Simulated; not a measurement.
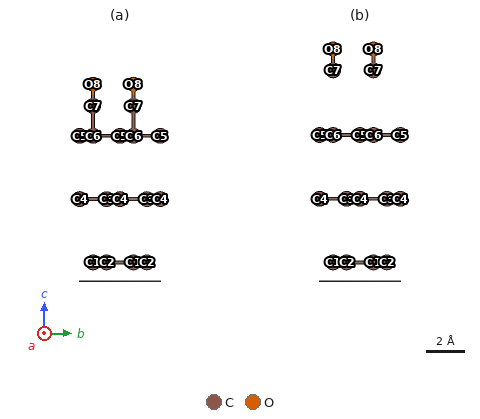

The structure of a slab of composition C$_{7}$O (cut from the R-3m phase) before (left) and after (right) a constrained relaxation, at one scale.

A ball-and-stick model of the 3 × 2 repeat of the cell, outlined in the plane, without the vacuum, seen along the a axis.

Case: CO put at a top C site. The slab is the (0 0 1) face of C with CO on it. 2 atoms are held fixed.

All numbers below come from an electronic-structure code, DFT PBE+D3(BJ), scalar-relativistic, plane waves, PAW.

Input
```yaml
crystal:
  lattice:
    - [2.4650495083, 0.0, 0.0]
    - [-1.2325247541, 2.1347954958, 0.0]
    - [0.0, 0.0, 26.8487123425]
  atoms:
    - { symbol: C, position: [0.6666666667, 0.3333333333, 0.3165887396] }
    - { symbol: C, position: [0.3333333333, 0.6666666667, 0.3166487054] }
    - { symbol: C, position: [0.3333333333, 0.6666666667, 0.4413079859] }
    - { symbol: C, position: [0.0, 0.0, 0.4413679518] }
    - { symbol: C, position: [0.0, 0.0, 0.5660272323] }
    - { symbol: C, position: [0.6666666667, 0.3333333333, 0.5660871981] }
    - { symbol: C, position: [0.6666666667, 0.3333333333, 0.6249354579] }
    - { symbol: O, position: [0.6666666667, 0.3333333333, 0.6677680521] }
basis:
  ecutwfc: 420
kpoints:
  mp_grid: { grid: [12, 12, 1] }
hamiltonian:
  xc: pbe
  dispersion: d3bj
scf:
  occupations: { method: gaussian, width: 0.05 }
output:
  forces: true
  eigenvalues: true
  write_density: true
  write_potential: true
  elf: true
  volumetric_format: npy
relax:
  adjacent_minimum: "off"
  f_tol: 0.03
  max_steps: 70
  constraints: [{ sites: [0, 1] }]
efield:
  axis: 3
  dipole_correction: true
  ramp_width: 0.04
```

Command:
```bash
dft run input.yaml --threads 1 --pin off --max-ram 2560MiB --backend cpu --events-out ev --progress --plain --runs-dir out
```

### Summarise the run.

The largest moves, 1.88 Å, are those of C7 and O8. C7 goes along the normal (+c). Largest moves by element: C 1.88 Å, O 1.87 Å. The cell doesn't change. Among the contacts that change: C6–C7 1.580 → 3.417 Å, C5–C7 2.128 → 3.702 Å, C7–O8 1.150 → 1.134 Å. Near contacts open: C6–C7 (1.58 → 3.42 Å). After 13 accepted moves (14 points after the start) the energy has fallen by 2.765 eV per cell of the calculation. Largest force component: 5 eV/Å at the start, 0.012 eV/Å at the end. 1 step only repeated the SCF at the same geometry.

Limits of the set-up: the periodic images lie only 2.5 Å apart, so the values are limited by the cell's size.

The PBE+D3(BJ) relaxation behind this (8 atoms in its input) took 95 s on one thread of Intel Xeon Platinum 8488C (Sapphire Rapids), with a peak memory of 0.41 GiB. The host was shared, so the time is rough. The program was a development build.
